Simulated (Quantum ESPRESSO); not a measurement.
**Energy of HfSeS along an even scaling of the cell**

System: HfSeS (P3m1, 3 atoms in the cell).
Method: Kohn-Sham DFT of a periodic cell, PBE, SSSP 1.3 efficiency PBE, no spin polarisation (Quantum ESPRESSO 7.5).

The 7 runs differ only in the geometry, by an even scaling of the cell at fixed fractional positions. The structure derives from a Materials Project entry.

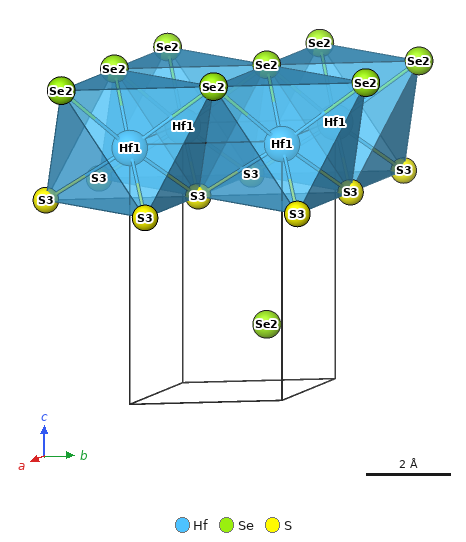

Figure 1. The structure of run 4 (polyhedral view of the cell of the calculation, seen slightly off an axis; polyhedra are completed across the faces of the cell; atoms are numbered from 1 in the order of the input).

**The input of run 4**
```
&CONTROL
  calculation = 'scf'
  prefix = 'pwscf'
  outdir = './tmp'
  pseudo_dir = './pseudo'
  tprnfor = .true.
  tstress = .true.
  disk_io = 'low'
/
&SYSTEM
  ibrav = 0
  nat = 3
  ntyp = 3
  ecutwfc = 60
  ecutrho = 440
  nbnd = 19
  occupations = 'smearing'
  smearing = 'fd'
  degauss = 0.00367493
/
&ELECTRONS
  conv_thr = 6d-10
  electron_maxstep = 120
  mixing_beta = 0.5
/
ATOMIC_SPECIES
Hf   178.4900 Hf-sp.oncvpsp.upf
Se    78.9710 Se_pbe_v1.uspp.F.UPF
S     32.0600 s_pbe_v1.4.uspp.F.UPF
CELL_PARAMETERS angstrom
   3.7020407655    0.0000000000    0.0000000000
  -1.8510203828    3.2060613488    0.0000000000
   0.0000000000    0.0000000000    6.2831612907
ATOMIC_POSITIONS crystal
Hf     0.0000000000    0.0000000000    0.9881210900
Se     0.3333333333    0.6666666667    0.2424842600
S      0.6666666667    0.3333333333    0.7693946500
K_POINTS automatic
8 8 5 0 0 0
```

**File pp_density.in of run 4**
```
&INPUTPP
  prefix = 'pwscf'
  outdir = './tmp'
  filplot = 'density.dat'
  plot_num = 0
/
&PLOT
  nfile = 1
  filepp(1) = 'density.dat'
  iflag = 3
  output_format = 6
  fileout = 'density.cube'
/
```

**File pp_potential.in of run 4**
```
&INPUTPP
  prefix = 'pwscf'
  outdir = './tmp'
  filplot = 'potential.dat'
  plot_num = 11
/
&PLOT
  nfile = 1
  filepp(1) = 'potential.dat'
  iflag = 3
  output_format = 6
  fileout = 'potential.cube'
/
```

Command:
```bash
OMP_NUM_THREADS=1 pw.x -in pw.in > pw.out
OMP_NUM_THREADS=1 pp.x -in pp_density.in > pp_density.out
OMP_NUM_THREADS=1 pp.x -in pp_potential.in > pp_potential.out
```

Run 5 has the same physical settings and fractional positions; its lattice vectors (Å) are:
```
   3.726558    0.000000    0.000000
  -1.863279    3.227294    0.000000
   0.000000    0.000000    6.324773
```

**Results, with one run withheld**

| run | volume per atom (Å³) | free energy per atom, from the lowest run given (meV) | pressure (GPa) | gap on the mesh (eV) |
| --- | --- | --- | --- | --- |
| 1 | 23.367 | 44.11 | 7.98 | 0.70 |
| 2 | 23.864 | 22.95 | 5.68 | 0.75 |
| 3 | 24.361 | 8.57 | 3.60 | 0.78 |
| 4 | 24.858 | 0.33 | 1.72 | 0.82 |
| 5 | 25.355 | ? | ? | ? |
| 6 | 25.853 | 0.00 | −1.52 | 0.88 |
| 7 | 26.350 | 6.90 | −2.92 | 0.90 |

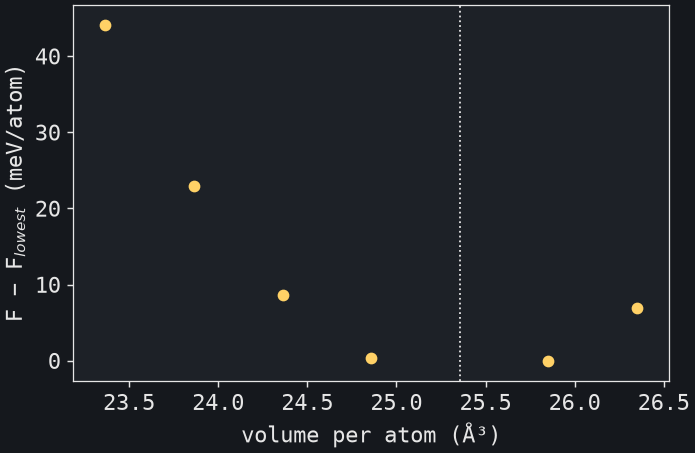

Figure 2. Free energy per atom of the runs given; the dotted line marks run 5.

Estimate the energy of run 5 from the others.

A cubic polynomial in V^(−2/3) (the Birch–Murnaghan form), fitted to the 6 runs given, misses them by under 0.01 meV per atom. With x = V^(−2/3) − 0.11778 Å⁻², it reads F = 1.77 + 4252.3 x + 1.0966e+06 x² + 3.0343e+05 x³ (meV per atom). At run 5 it gives −2.35 meV per atom, and the run itself gives −2.35. The slope of the fit gives a pressure −dF/dV of 0.03 GPa there, and the run prints 0.02 GPa. The fit has its minimum at 25.364 Å³ per atom, where V d²F/dV² gives 82.5 GPa. Cell shape and fractional positions are held, so this is the stiffness under even scaling; the relaxed bulk modulus wasn't computed and can be far lower in a crystal of layers, chains or molecules like this one. The gap on the mesh goes, without turning, from 0.70 eV in run 1 to 0.90 eV in run 7; run 5 has 0.85 eV. These are gaps of this functional on this mesh, which can miss the band edges; they aren't the measured gap.

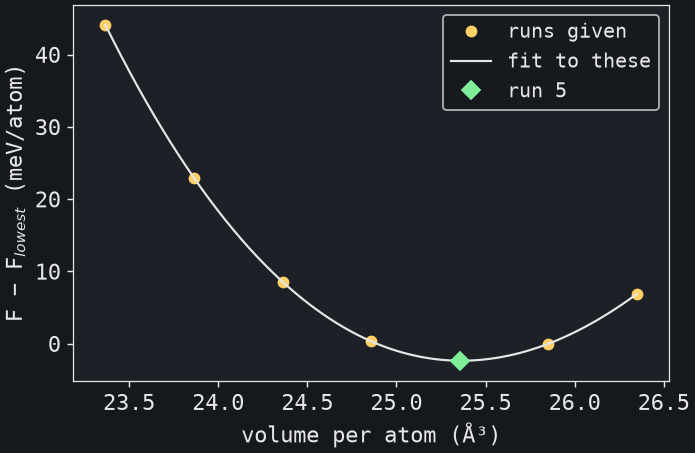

Figure 3. The fit and the withheld run.

**Some lines of the output (run 5)**
```
[...]
     total energy              =    -180.80089158 Ry
     total energy              =    -180.82857793 Ry
     total energy              =    -180.84946757 Ry
     total energy              =    -180.85137299 Ry
     total energy              =    -180.85149513 Ry
     total energy              =    -180.85153251 Ry
     total energy              =    -180.85154999 Ry
     total energy              =    -180.85155041 Ry
     total energy              =    -180.85155045 Ry
     the Fermi energy is     7.0213 ev
!    total energy              =    -180.85155045 Ry
     The total energy is F=E-TS. E is the sum of the following terms:
     Computing stress (Cartesian axis) and pressure
          total   stress  (Ry/bohr**3)                   (kbar)     P=        0.18
```

Notes: Spin–orbit coupling is left out, which matters for Hf.

Run times: 7 timed runs behind this (PBE single point; inputs of 3 atoms) needed 78 to 84 s of wall time each (median 82 s), on one thread of Arm Neoverse V1. The hosts were shared with other jobs.
